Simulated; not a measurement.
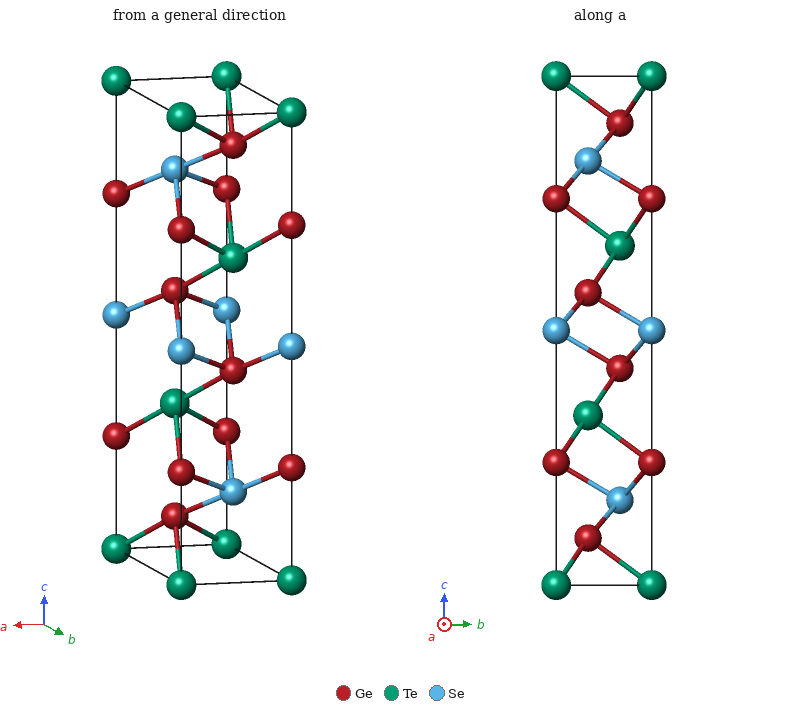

Structure drawing (ball-and-stick), viewed from a general direction and along the a axis. The frame is the conventional unit cell; atoms at its boundary are shown with their periodic copies.

Unit-cell dimensions: a = 4.284 Å, b = 4.284 Å, c = 19.759 Å, α = 90.00°, β = 90.00°, γ = 120.00°.

Q: What composition does the cell have?

A: Ge2TeSe. The cell holds 6 Ge, 3 Te, 3 Se, counting shared atoms by their share.

Q: What kind of lattice is this?

A: Rhombohedral (trigonal R) lattice; the crystal system is trigonal.

Q: What space-group symmetry does the structure have?

A: R-3m (No. 166), with Ge on 6c, Te on 3a and Se on 3b.

Q: Describe the bonded network.

A: The bonds build a three-dimensional framework.

The initial geometry was a structure listed in the Materials Project. The cell was then strained or its atoms displaced on purpose. The program was used for an electronic-structure calculation on it.

The PBE single point behind this (4 atoms in its input) needed 41 s (wall time) on one thread (processor not recorded). The program was a development build.
